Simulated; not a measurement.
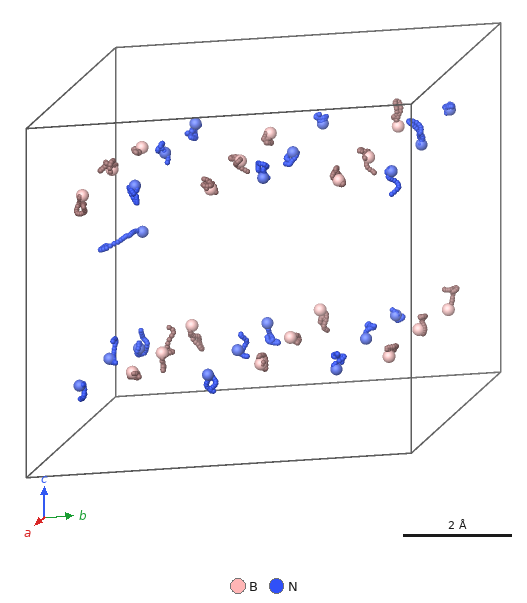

Molecular dynamics of BN with an interstitial N (37 atoms in the cell), 80 fs long. Dots mark each atom's position at evenly spaced times, in the colour of its element; spheres stand at the starting positions. Seen slightly off an axis in the simulation cell.

All numbers below come from DFT PBEsol, scalar-relativistic, plane waves, PAW. Set-up: plane-wave cutoff 420 eV; k-point mesh 2 × 2 × 2; Fermi-Dirac smearing 0.02 eV; spin collinear; low-accuracy preset; Langevin thermostat (NVT); set temperature 1500 K; time step 1 fs; friction 0.02 per fs.

### Describe the motion.

Root-mean-square distances from the starting positions over the second half, with the common drift of all atoms taken out: N 0.29 Å, B 0.23 Å. The run lasts only 80 fs, too short to tell vibration from diffusion. Bond changes: one B–N bond forms at about 47 fs. Over the second half the temperature averages 1233 K (spread ±146 K). The potential energy still changes at the end, so equilibrium isn't shown. The potential energy in the second half lies on average 134 meV per atom above the first frame.

Limits of the set-up: the program's low-accuracy preset was used; the periodic images lie only 6.6 Å apart, so the values are limited by the cell's size.

The run took 38 min on 2 threads of Arm Neoverse V1 (shared host), peak memory 1.7 GiB.

PAW datasets: the set soft_1.
